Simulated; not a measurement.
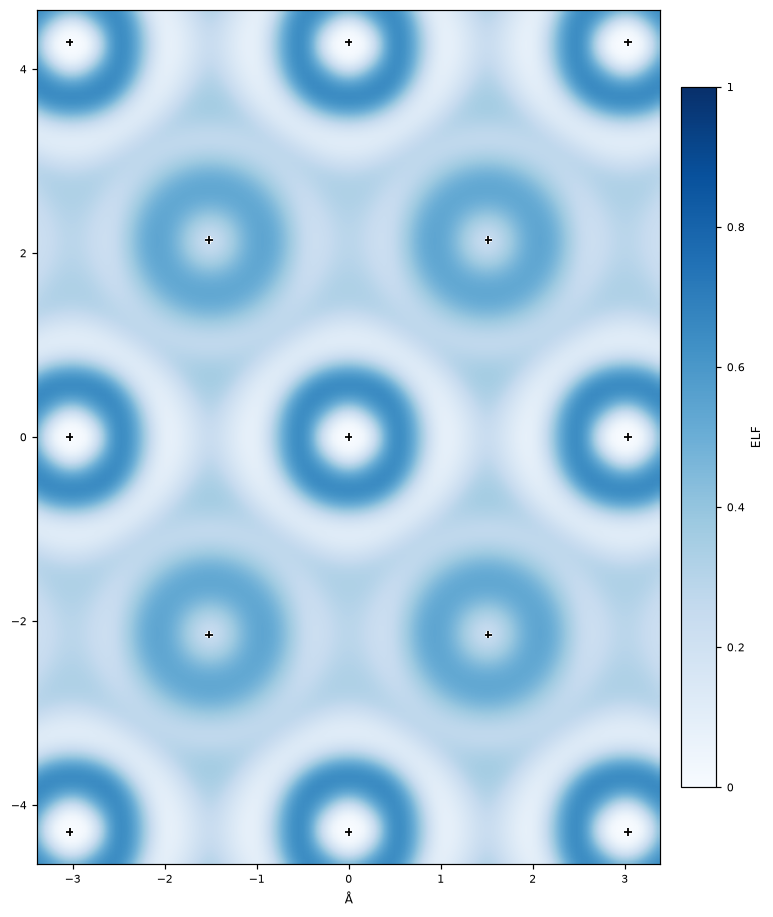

The ELF on a plane through atoms (crosses mark nuclei in the plane).

Theory: DFT PBEsol, scalar-relativistic, plane waves, PAW.

Candidates:
A. TiPd, a = 3.03 Å, b = 3.03 Å, c = 3.03 Å, α = 90.00°, β = 90.00°, γ = 90.00°. Space group Pm-3m; changed on purpose from its base cell (volume × 0.91); computed pressure about 20 GPa in this cell; computed without spin polarisation.
B. FeSi$_{2}$, a = 2.77 Å, b = 2.77 Å, c = 5.23 Å, α = 90.00°, β = 90.00°, γ = 90.00°. Space group P4/mmm; changed on purpose from its base cell (volume × 1.10, shape and atoms relaxed); computed pressure about −15 GPa in this cell; computed without spin polarisation.
C. TiNi, a = 3.07 Å, b = 3.07 Å, c = 3.07 Å, α = 90.00°, β = 90.00°, γ = 90.00°. Space group Pm-3m; a structure from a database of computed crystals, not necessarily the ambient phase; changed on purpose from its base cell (volume × 1.10); computed pressure about −14 GPa in this cell; computed without spin polarisation.

Q: Which system is this?

A: Candidate A: TiPd on the (110) plane of the conventional cell, which holds Ti and Pd. Ti–Pd (2.63 Å): the ELF is about 0.25 at the midpoint; no localised pair shows between them.

Wall-clock times: PBEsol single point (2 runs, 2 atoms), 8.4 to 9.4 s each; PBEsol fixed-volume relaxation (3 atoms), 86 s. They ran on one thread of Intel Xeon at 2.5 GHz (Skylake/Cascade Lake). Each time covers all that its run computed. The hosts were shared, so the times are rough. The program was a development build.
